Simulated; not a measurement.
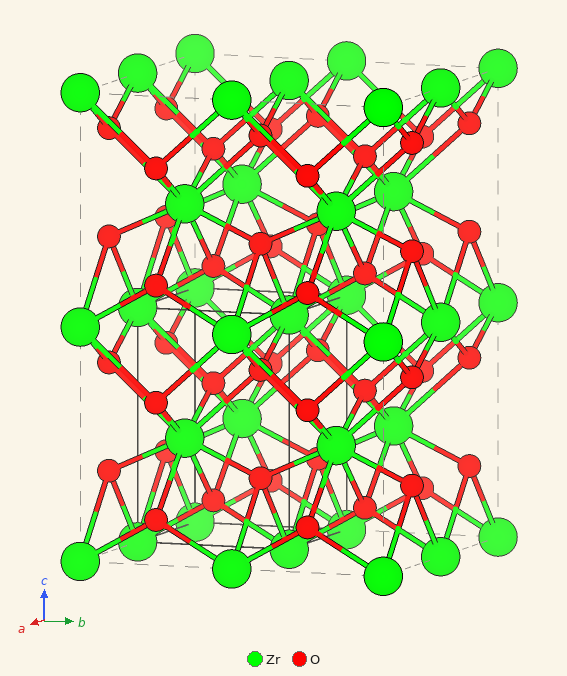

An orthographic ball-and-stick view of the structure, slightly off an axis. Shown are 2×2×2 repeats of the conventional unit cell, one of them outlined in solid lines. Cell: a = 3.621 Å, b = 3.621 Å, c = 5.283 Å, α = 90.00°, β = 90.00°, γ = 90.00°.

Give a description of the structure.

- The solid is ZrO₂.
- The structure has Pmm2 (No. 25) symmetry and a primitive orthorhombic lattice.
- Cell content 2 Zr, 4 O; Z = 2.
- Neighbours within bonding distance: Zr 8 and O 4. Not all metal-metal contacts are counted.

The structure was taken from a structure as deposited in the Crystallography Open Database. The cell was then strained or its atoms displaced on purpose. The program was used for an electronic-structure calculation on it.

At this level of theory the run's own cell isn't at rest (force components up to 2.6 eV/Å), so its distances can differ from those at equilibrium, the more so the softer the solid.

The PBE single point behind this (6 atoms in its input) needed 5.5 s on 4 threads of Arm Neoverse V2, with a peak memory of 0.41 GiB. The host was shared with other jobs. The program was a development build.
